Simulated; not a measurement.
**Run report: WSi6, geometry relaxation (part 3 of 3)**

The same run, continued: WSi6 (slab, 7 atoms in the cell); DFT PBEsol, scalar-relativistic, plane waves, PAW, spin-polarised; cutoff 420 eV, 8×8×1 k-mesh, Gaussian smearing of 0.05 eV, collinear spins. The structure derives from an entry of the Crystallography Open Database. The input holds or restrains some coordinates. It belongs to a series of runs on one base structure; here: W over the place (0/6, 0/6) of the surface cell, its height relaxed.

Geometry of the input (Å; fractional positions):
```
3.8417  0.0000  0.0000
0.0000  3.8417  0.0000
0.0000  0.0000  25.7913
Si 0.0000  0.5000  0.3296
Si 0.0000  0.0000  0.3822
Si 0.5000  0.0000  0.4349
Si 0.5000  0.5000  0.4873
Si 0.0000  0.5000  0.5400
Si 0.0000  0.0000  0.5916
W  0.0000  0.0000  0.6979
```

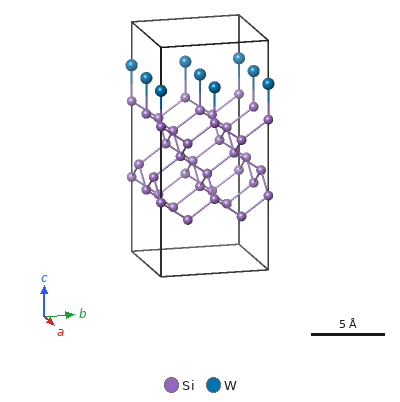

**Figure 1.** The geometry at step 2 of the log (ball-and-stick view of the 2 × 2 repeat of the cell, with the vacuum cut short, seen slightly off an axis).

## Log, continued
```
SCF iter   1: F=—  HF=-13975.809646 eV  |F-HF|=—  |Δ(HF+E_count)|=         —  Δρ=1.11e-3 (↑1.11e-3 ↓9.44e-4)  dr2=3.64e-3  dr2_m=3.33e-3  M=3.331 μB ∫|m|=3.640 μB  β_m=1.00  ethr=5.47e-5  p=0.145 e·Å  D=6.90e-2 V/Å  ΔV_dip=-1.78 eV  dr2_dipole=1.34e-3  V_vac-E_F(+/−)=3.71/5.49 eV  ⟨swp⟩=3.0  Hψ=3259  notcnv=0  defer=125
efield: sawtooth ramp at fractional position 0.9937 (handed on by an earlier solve), width 0.0400; the density the first Hamiltonian is built on has a dipole p = 0.145 e·Å; the dipole correction subtracts the counter field D = 6.90e-2 V/Å, which shifts the + side's vacuum level by -1.78 eV against the − side's; the planar-averaged density in the ramp window peaks in size at 9.3e-7 e/Å³
preconditioner: auto → LDOS  [metal: Δε(μ)=0.016 eV  Ē_g=6.100 eV  σ=0.050 eV  W_gap=0.18  n_scr=34 (ndim 8)  ℏωp=10.4 eV  f_vac=0.489  D(μ)=4.19/eV (n_scr^D=10)]
spin=Collinear: LDOS preconditioning applied to the charge; magnetization (m = ρ↑ − ρ↓) channel mixes plain (no charge-response kernel on spin).
SCF iter   2: F=—  HF=-13975.811298 eV  |F-HF|=—  |Δ(HF+E_count)|=   1.65e-3  Δρ=2.49e-4 (↑2.49e-4 ↓1.83e-4)  dr2=1.85e-3  dr2_m=2.44e-5  M=3.328 μB ∫|m|=3.635 μB  β_m=0.32  ethr=9.58e-6  p=0.146 e·Å  D=6.94e-2 V/Å  ΔV_dip=-1.79 eV  dr2_dipole=9.06e-4  V_vac-E_F(+/−)=3.70/5.49 eV  ⟨swp⟩=2.2  Hψ=2561  notcnv=0  defer=125
density mixer auto → msr1: a metal under ldos (density of states about μ 1.12 of a free-electron gas's, 42 screened modes)
SCF iter   3: F=—  HF=-13975.811225 eV  |F-HF|=—  |Δ(HF+E_count)|=   7.37e-5  Δρ=1.75e-4 (↑1.24e-4 ↓1.75e-4)  dr2=8.26e-4  dr2_m=3.78e-5  M=3.331 μB ∫|m|=3.637 μB  β_m=0.54  ethr=4.86e-6  p=0.146 e·Å  D=6.96e-2 V/Å  ΔV_dip=-1.79 eV  dr2_dipole=4.36e-4  V_vac-E_F(+/−)=3.70/5.49 eV  ⟨swp⟩=1.0  Hψ=1402  notcnv=0  defer=127
SCF iter   4: F=—  HF=-13975.811294 eV  |F-HF|=—  |Δ(HF+E_count)|=   6.90e-5  Δρ=5.12e-5 (↑5.12e-5 ↓4.76e-5)  dr2=8.41e-6  dr2_m=7.60e-6  M=3.340 μB ∫|m|=3.647 μB  β_m=0.58  ethr=2.17e-6  p=0.146 e·Å  D=6.95e-2 V/Å  ΔV_dip=-1.79 eV  dr2_dipole=2.33e-6  V_vac-E_F(+/−)=3.70/5.49 eV  ⟨swp⟩=1.1  Hψ=1419  notcnv=0  defer=125
SCF iter   5: F=—  HF=-13975.811302 eV  |F-HF|=—  |Δ(HF+E_count)|=   8.70e-6  Δρ=2.26e-5 (↑2.04e-5 ↓2.26e-5)  dr2=1.72e-6  dr2_m=1.36e-6  M=3.340 μB ∫|m|=3.648 μB  β_m=0.68  ethr=2.21e-8  p=0.146 e·Å  D=6.95e-2 V/Å  ΔV_dip=-1.79 eV  dr2_dipole=1.51e-8  V_vac-E_F(+/−)=3.70/5.49 eV  ⟨swp⟩=2.2  Hψ=2189  notcnv=0  defer=125
SCF iter   6: F=—  HF=-13975.811305 eV  |F-HF|=—  |Δ(HF+E_count)|=   3.06e-6  Δρ=7.51e-6 (↑6.79e-6 ↓7.51e-6)  dr2=3.56e-7  dr2_m=1.42e-7  M=3.341 μB ∫|m|=3.649 μB  β_m=0.80  ethr=4.52e-9  p=0.146 e·Å  D=6.94e-2 V/Å  ΔV_dip=-1.79 eV  dr2_dipole=6.60e-8  V_vac-E_F(+/−)=3.70/5.49 eV  ⟨swp⟩=2.0  Hψ=2162  notcnv=0  defer=125
SCF iter   7: F=-13975.811306 eV  HF=-13975.811306 eV  |F-HF|=4.92e-8  |Δ(HF+E_count)|=   5.73e-7  Δρ=2.73e-6 (↑2.51e-6 ↓2.73e-6)  dr2=2.06e-8  dr2_m=2.00e-8  M=3.341 μB ∫|m|=3.649 μB  ethr=9.36e-10  p=0.146 e·Å  D=6.94e-2 V/Å  ΔV_dip=-1.79 eV  dr2_dipole=5.80e-10  V_vac-E_F(+/−)=3.70/5.49 eV  ⟨swp⟩=14.7  Hψ=11948  notcnv=0
SCF 4 converged in 7 iterations: F = -13975.811306 eV  dr2 = 2.06e-8
relax step   4: F+E_penalty+E_count = -13975.81130611 eV  Δ(F+E_penalty+E_count) = -9.908e-4 eV  max|allowed force component| = 6.605e-2 eV/Å  Δτ_max = 0.0189 Å  (7 SCF iters, dr2 threshold 1.69e-6 eV, accepted)
SCF iter   1: F=—  HF=-13975.811504 eV  |F-HF|=—  |Δ(HF+E_count)|=         —  Δρ=3.02e-4 (↑3.02e-4 ↓2.57e-4)  dr2=2.66e-4  dr2_m=2.48e-4  M=3.348 μB ∫|m|=3.658 μB  β_m=1.00  ethr=7.15e-6  p=0.146 e·Å  D=6.94e-2 V/Å  ΔV_dip=-1.79 eV  dr2_dipole=9.94e-5  V_vac-E_F(+/−)=3.70/5.49 eV  ⟨swp⟩=2.1  Hψ=2851  notcnv=0  defer=63
efield: sawtooth ramp at fractional position 0.9937 (handed on by an earlier solve), width 0.0400; the density the first Hamiltonian is built on has a dipole p = 0.146 e·Å; the dipole correction subtracts the counter field D = 6.94e-2 V/Å, which shifts the + side's vacuum level by -1.79 eV against the − side's; the planar-averaged density in the ramp window peaks in size at 8.6e-7 e/Å³
preconditioner: auto → LDOS  [metal: Δε(μ)=0.008 eV  Ē_g=6.094 eV  σ=0.050 eV  W_gap=0.09  n_scr=34 (ndim 8)  ℏωp=10.4 eV  f_vac=0.488  D(μ)=3.97/eV (n_scr^D=10)]
spin=Collinear: LDOS preconditioning applied to the charge; magnetization (m = ρ↑ − ρ↓) channel mixes plain (no charge-response kernel on spin).
SCF iter   2: F=—  HF=-13975.811479 eV  |F-HF|=—  |Δ(HF+E_count)|=   2.46e-5  Δρ=6.80e-5 (↑6.80e-5 ↓5.03e-5)  dr2=1.41e-4  dr2_m=1.68e-6  M=3.349 μB ∫|m|=3.660 μB  β_m=0.32  ethr=7.00e-7  p=0.146 e·Å  D=6.93e-2 V/Å  ΔV_dip=-1.79 eV  dr2_dipole=7.01e-5  V_vac-E_F(+/−)=3.71/5.49 eV  ⟨swp⟩=2.2  Hψ=2575  notcnv=0  defer=62
density mixer auto → msr1: a metal under ldos (density of states about μ 1.12 of a free-electron gas's, 42 screened modes)
SCF iter   3: F=—  HF=-13975.811474 eV  |F-HF|=—  |Δ(HF+E_count)|=   5.54e-6  Δρ=4.68e-5 (↑3.29e-5 ↓4.68e-5)  dr2=6.09e-5  dr2_m=2.50e-6  M=3.348 μB ∫|m|=3.659 μB  β_m=0.53  ethr=3.72e-7  p=0.146 e·Å  D=6.93e-2 V/Å  ΔV_dip=-1.79 eV  dr2_dipole=3.18e-5  V_vac-E_F(+/−)=3.71/5.49 eV  ⟨swp⟩=1.0  Hψ=1401  notcnv=0  defer=63
SCF iter   4: F=—  HF=-13975.811479 eV  |F-HF|=—  |Δ(HF+E_count)|=   5.17e-6  Δρ=1.35e-5 (↑1.35e-5 ↓1.32e-5)  dr2=3.55e-7  dr2_m=5.55e-7  M=3.346 μB ∫|m|=3.657 μB  β_m=0.57  ethr=1.60e-7  p=0.146 e·Å  D=6.93e-2 V/Å  ΔV_dip=-1.79 eV  dr2_dipole=4.13e-8  V_vac-E_F(+/−)=3.71/5.49 eV  ⟨swp⟩=1.0  Hψ=1418  notcnv=0  defer=61
SCF iter   5: F=—  HF=-13975.811480 eV  |F-HF|=—  |Δ(HF+E_count)|=   7.86e-7  Δρ=6.24e-6 (↑5.30e-6 ↓6.24e-6)  dr2=1.23e-7  dr2_m=9.86e-8  M=3.346 μB ∫|m|=3.656 μB  β_m=0.66  ethr=9.35e-10  p=0.146 e·Å  D=6.93e-2 V/Å  ΔV_dip=-1.79 eV  dr2_dipole=1.02e-10  V_vac-E_F(+/−)=3.71/5.49 eV  ⟨swp⟩=2.7  Hψ=2450  notcnv=0  defer=61
SCF iter   6: F=—  HF=-13975.811480 eV  |F-HF|=—  |Δ(HF+E_count)|=   2.11e-7  Δρ=1.86e-6 (↑1.28e-6 ↓1.86e-6)  dr2=1.80e-8  dr2_m=6.68e-9  M=3.346 μB ∫|m|=3.656 μB  β_m=0.79  ethr=3.25e-10  p=0.146 e·Å  D=6.93e-2 V/Å  ΔV_dip=-1.79 eV  dr2_dipole=2.60e-10  V_vac-E_F(+/−)=3.70/5.49 eV  ⟨swp⟩=2.1  Hψ=2162  notcnv=0  defer=61
SCF iter   7: F=-13975.811480 eV  HF=-13975.811480 eV  |F-HF|=1.18e-8  |Δ(HF+E_count)|=   3.36e-8  Δρ=6.07e-7 (↑6.07e-7 ↓3.75e-7)  dr2=9.52e-9  dr2_m=4.85e-10  M=3.346 μB ∫|m|=3.656 μB  ethr=4.73e-11  p=0.146 e·Å  D=6.93e-2 V/Å  ΔV_dip=-1.79 eV  dr2_dipole=4.65e-9  V_vac-E_F(+/−)=3.70/5.49 eV  ⟨swp⟩=12.9  Hψ=10298  notcnv=0
SCF 5 converged in 7 iterations: F = -13975.811480 eV  dr2 = 9.52e-9
relax step   5: F+E_penalty+E_count = -13975.81147974 eV  Δ(F+E_penalty+E_count) = -1.736e-4 eV  max|allowed force component| = 1.286e-3 eV/Å  Δτ_max = 0.0052 Å  (7 SCF iters, accepted)
WARN: The output density's exchange-correlation potential varies sharply where the density is thin. Do not read a vacuum level from v_tot or v_xc, or from such a field of the output density. On a cell that repeats whose density bears no net charge and no dipole along the vacuum's axis use v_es (v_loc + v_h of the components); under efield.dipole_correction with no amplitude use v_es + v_field, which holds any external_charges[].barrier, or the levels of the report's work_function block, which leave it out; under a non-zero efield.amplitude the vacuum is tilted and has no level; on a cell that repeats and bears such a dipole with no correction it is tilted too, and efield.dipole_correction with no amplitude gives each side of its ramp a level where efield: is served; in a cell that repeats whose density bears a net charge (total_charge, or a fill off its count) it is curved and has none; of a slab under crystal.periodic whose density bears no net charge use v_es, which has a level on each side, short of where the two are joined; of another it falls or rises all the way out and has none; of a slab beside external_charges read slab_vacuum_level instead, which it has where they leave it neutral. The grid or the basis barely resolves most such structure, and the values can differ between equally converged runs; as a rule a tighter scf.convergence.dr2_threshold does not remove it. Where the density itself ripples (under the LDA too) a higher basis.ecutwfc lessens it. The files hold the spikes' plane waves up to the density's cutoff. Files: v_tot_of_output_density and the like, and their columns of v_z.tsv (output.write_potential); v_xc_of_output_density and the like, and their columns of v_comp_z.tsv (output.write_potential_components). Measured: with its Gaussian average of σ = 0.25 Å subtracted twice, the exchange-correlation potential is over 0.1 eV at 80 of the grid points where the equally averaged density (valence and model cores) is under 1e-3 e/Å³, and 0.342 eV at the most among them, at an averaged density of 6.2e-9 e/Å³. The input density's (outcome.potential() and, of a run that writes arrays, v_tot and v_xc) is over 0.1 eV, so measured, at 6 points of its own thin density, 0.195 eV at the most. See output.write_potential in the manual, Limitations
SCF converged after 7 iterations
Magnetization: 3.3457 μB (20.6728 up, 17.3272 down)
Absolute magnetization: 3.6579 μB (∫|ρ↑−ρ↓|, with the PAW one-centre terms)
Spin contamination: 0.1522 ħ² per cell (⟨S²⟩ above its minimum at these occupations)
Per-site moments (μB) at R_I (Å): [(0.004017716686126861, 0.9704316149709971), (0.007051798954255466, 0.9704316149709971), (-0.0015766379994495562, 0.9685416405328042), (-0.0018532652545876853, 0.9685416405328042), (0.027143327875727742, 0.9641614138988636), (-0.04043024362454888, 0.963695243494694), (1.735394992911231, 0.963695243494694)]
Free energy (F): -13975.811480 eV
Harris-Foulkes:  -13975.811480 eV  (|F-HF|=1.18e-8)
Internal energy: -13975.806471 eV  (E = F + TS)
E sigma→0 (E₀):  -13975.808976 eV
Entropy (-TS):   -0.005008 eV (-0.715 meV/atom)
Fermi energy:    -0.064360 eV
Dipole field:    D = 0.069363 V/Å  (p = 0.145912 e·Å, saw-weighted, corrected)
Work function:   Φ+ = 3.7039 eV   Φ− = 5.4929 eV
Levels:          The Fermi level and band energies are counted from a zero that moves with the ramp; work functions are not
--- Per-component energies (eV) ---
  E_band       = -498.161784
  E_kinetic    = 677.496843
  E_local      = -13383.650463  (includes V_loc(G=0)·N_el)
  E_nonlocal   = 165.501797
  E_hartree    = 6346.038196
  E_xc         = -582.544577
  E_vxc        = -505.417754  (∫ρ·V_xc dr)
  E_paw        = -11429.853407  (= ΣΔE_a)
  E_vpaw       = -142.230553  (= ΣTr[D̂ρ^β])
  E_aug_tail   = -0.000026  (compensation charges beyond the density's cutoff)
  E_efield     = 0.005060  (sawtooth field / dipole correction)
  E_vefield    = -1.943395  (∫n·V_field dr)
  E_ewald      = 4230.788950
  E_core_change = 0.411156  (= ΣΔE_core)
  E_smearing   = -0.005008  (= −TS)
  E_closure    = 0.000000  (closes the sum)
  Σ components = -13975.811480   (vs F -13975.811480, Δ=0.00e0)
--- Forces (eV/Å), atoms counted from 1 ---
  atom   1  Si     0.00000000     0.00000000     0.08767930
  atom   2  Si     0.00000000     0.00000000    -0.02858728
  atom   3  Si     0.00000000     0.00000000    -0.07314364
  atom   4  Si     0.00000000     0.00000000    -0.07918719
  atom   5  Si     0.00000000     0.00000000     0.14779084
  atom   6  Si     0.00000000     0.00000000    -0.05586156
  atom   7  W      0.00000000     0.00000000     0.00128635
  max |Σ_I F_I| component: 2.32e-5 eV/Å
--- Band table (eV; the first three rows and the last of 50) ---
  k-point 0 ↑: bands = ["-74.4000", "-38.8543", "-38.7956", "-38.7357", "-11.5716", "-10.3704", "-8.6247", "-6.5169", "-4.4822", "-3.1235", "-2.5722", "-2.4773", "-1.9292", "-1.7203", "-1.5340", "-1.3676", "-0.8020", "-0.6769", "-0.2244", "-0.0836", "0.1207", "0.4408", "1.0126", "1.0317", "1.7331", "2.0947", "2.4959", "2.7985"]
  k-point 1 ↑: bands = ["-74.3999", "-38.8573", "-38.7954", "-38.7354", "-11.4383", "-10.2475", "-8.4884", "-6.5734", "-4.5538", "-3.5045", "-2.9835", "-2.3763", "-2.2110", "-2.1801", "-1.4339", "-1.3014", "-1.1428", "-0.7296", "-0.6652", "0.0254", "0.0892", "0.5422", "1.2460", "1.8516", "1.9416", "2.6160", "2.7486", "2.9942"]
  k-point 2 ↑: bands = ["-74.3998", "-38.8646", "-38.7948", "-38.7348", "-11.0475", "-9.9065", "-8.1032", "-6.9242", "-5.1826", "-4.2577", "-3.4166", "-3.0718", "-2.1717", "-2.0891", "-1.6719", "-1.1687", "-1.1412", "-0.8214", "-0.6505", "-0.2350", "-0.1867", "0.7262", "1.6289", "2.1848", "2.4809", "2.5836", "3.2318", "3.5444"]
  k-point 24 ↓: bands = ["-73.3175", "-37.4495", "-37.3402", "-37.2278", "-7.7966", "-7.7789", "-7.6902", "-7.4622", "-7.2235", "-6.5147", "-3.4343", "-3.3986", "-3.3983", "-3.1507", "-2.4848", "-1.5797", "-0.6594", "-0.6461", "0.3226", "0.6259", "0.9834", "1.5691", "2.4226", "2.4477", "2.5507", "2.6979", "3.1279", "3.7249"]
--- Relaxed structure (5 steps of the walk, 5 accepted, 0 SCFs on fresh bases) ---
  F+E_penalty+E_count = -13975.81147974 eV   max|allowed force component| = 1.286e-3 eV/Å
  atoms:
    - { symbol: Si, position: [0.0, 0.5, 0.32956900840000003] }
    - { symbol: Si, position: [0.0, 0.0, 0.3822322752000001] }
    - { symbol: Si, position: [0.5, 0.0, 0.4348955421] }
    - { symbol: Si, position: [0.5, 0.5, 0.4872505114] }
    - { symbol: Si, position: [0.0, 0.5, 0.5400001596] }
    - { symbol: Si, position: [0.0, 0.0, 0.5916358883] }
    - { symbol: W, position: [0.0, 0.0, 0.6822181587513519] }
--- Löwdin populations: 7 sites ---
  site symbol       q [e]    m [muB]
     0     Si      3.9662     0.0072
     1     Si      3.9782     0.0114
     2     Si      3.9364    -0.0013
     3     Si      3.9405    -0.0039
     4     Si      3.9810     0.0739
     5     Si      3.9947    -0.1830
     6      W     13.8276     3.3704
  spilling = 0.009875 (of n_electrons = 38.000000)
```

## File populations.tsv
```
# site	symbol	l	j	q_up	q_dn
# orbitals = lowdin
# n_electrons = 38.000000
# spilling = 0.009875
0	Si	0_3S	-	0.786972	0.782318
0	Si	1_3P	-	1.199743	1.197180
1	Si	0_3S	-	0.597054	0.596014
1	Si	1_3P	-	1.397710	1.387388
2	Si	0_3S	-	0.603887	0.602780
2	Si	1_3P	-	1.363681	1.366078
3	Si	0_3S	-	0.603216	0.605449
3	Si	1_3P	-	1.365111	1.366753
4	Si	0_3S	-	0.607963	0.590309
4	Si	1_3P	-	1.419491	1.363280
5	Si	0_3S	-	0.645617	0.666497
5	Si	1_3P	-	1.260272	1.422363
6	W	0_5S	-	0.990818	0.991182
6	W	0_6S	-	0.658497	0.491042
6	W	1_5P	-	2.990809	2.991390
6	W	2_5D	-	3.958900	0.754994
```

## Trajectory as extended XYZ (Å, eV, eV/Å), 5 frames, from step=1 to step=5
```
7
Lattice="3.8417 0.0000 0.0000 0.0000 3.8417 0.0000 0.0000 0.0000 25.7913" Properties=species:S:1:pos:R:3:forces:R:3 step=1 energy=-13975.23766
Si    0.0000    1.9209    8.5000    0.0000   0.0000   0.0753
Si    0.0000    0.0000    9.8583    0.0000   0.0000  -0.0329
Si    1.9209    0.0000   11.2165    0.0000   0.0000  -0.0566
Si    1.9209    1.9209   12.5668    0.0000   0.0000  -0.1195
Si    0.0000    1.9209   13.9273    0.0000   0.0000   0.3747
Si    0.0000    0.0000   15.2590    0.0000   0.0000   1.8781
W     0.0000    0.0000   17.9990    0.0000   0.0000  -2.1191
7
Lattice="3.8417 0.0000 0.0000 0.0000 3.8417 0.0000 0.0000 0.0000 25.7913" Properties=species:S:1:pos:R:3:forces:R:3 step=2 energy=-13975.61339
Si    0.0000    1.9209    8.5000    0.0000   0.0000   0.0881
Si    0.0000    0.0000    9.8583    0.0000   0.0000  -0.0369
Si    1.9209    0.0000   11.2165    0.0000   0.0000  -0.0618
Si    1.9209    1.9209   12.5668    0.0000   0.0000  -0.1108
Si    0.0000    1.9209   13.9273    0.0000   0.0000   0.2954
Si    0.0000    0.0000   15.2590    0.0000   0.0000   1.4516
W     0.0000    0.0000   17.8040    0.0000   0.0000  -1.6211
7
Lattice="3.8417 0.0000 0.0000 0.0000 3.8417 0.0000 0.0000 0.0000 25.7913" Properties=species:S:1:pos:R:3:forces:R:3 step=3 energy=-13975.81032
Si    0.0000    1.9209    8.5000    0.0000   0.0000   0.0887
Si    0.0000    0.0000    9.8583    0.0000   0.0000  -0.0304
Si    1.9209    0.0000   11.2165    0.0000   0.0000  -0.0713
Si    1.9209    1.9209   12.5668    0.0000   0.0000  -0.0815
Si    0.0000    1.9209   13.9273    0.0000   0.0000   0.1606
Si    0.0000    0.0000   15.2590    0.0000   0.0000   0.0965
W     0.0000    0.0000   17.6090    0.0000   0.0000  -0.1644
7
Lattice="3.8417 0.0000 0.0000 0.0000 3.8417 0.0000 0.0000 0.0000 25.7913" Properties=species:S:1:pos:R:3:forces:R:3 step=4 energy=-13975.81131
Si    0.0000    1.9209    8.5000    0.0000   0.0000   0.0870
Si    0.0000    0.0000    9.8583    0.0000   0.0000  -0.0277
Si    1.9209    0.0000   11.2165    0.0000   0.0000  -0.0738
Si    1.9209    1.9209   12.5668    0.0000   0.0000  -0.0783
Si    0.0000    1.9209   13.9273    0.0000   0.0000   0.1430
Si    0.0000    0.0000   15.2590    0.0000   0.0000  -0.1165
W     0.0000    0.0000   17.5901    0.0000   0.0000   0.0660
7
Lattice="3.8417 0.0000 0.0000 0.0000 3.8417 0.0000 0.0000 0.0000 25.7913" Properties=species:S:1:pos:R:3:forces:R:3 step=5 energy=-13975.81148
Si    0.0000    1.9209    8.5000    0.0000   0.0000   0.0877
Si    0.0000    0.0000    9.8583    0.0000   0.0000  -0.0286
Si    1.9209    0.0000   11.2165    0.0000   0.0000  -0.0731
Si    1.9209    1.9209   12.5668    0.0000   0.0000  -0.0792
Si    0.0000    1.9209   13.9273    0.0000   0.0000   0.1478
Si    0.0000    0.0000   15.2590    0.0000   0.0000  -0.0559
W     0.0000    0.0000   17.5953    0.0000   0.0000   0.0013
```

## Results in brief

| quantity | value |
| --- | --- |
| outcome | converged under the restraints of the input |
| electrons treated | 38 |
| free energy | −13975.8115 eV |
| work function, top face | 3.70 eV |
| work function, bottom face | 5.49 eV |
| Fermi energy | −0.064 eV |
| gap on the k-point mesh | none (metallic) |
| net moment of the cell | 3.35 μB |
| integrated absolute moment | 3.66 μB |
| final volume | 380.65 Å³ |
| work function (upper face) | 3.70 eV |
| largest force (length of the vector) at the end, held atoms and coordinates included | 0.148 eV/Å |
| hardware | 1 thread of Intel Xeon @ 2.50GHz (Skylake/Cascade Lake), 189 GiB of memory available, shared host |
| wall time | 13 min |
| peak memory | 0.83 GiB |

## Remarks

The program warns: the exchange-correlation potential is rough where the density is thin. Spin–orbit coupling is left out, which matters for W.
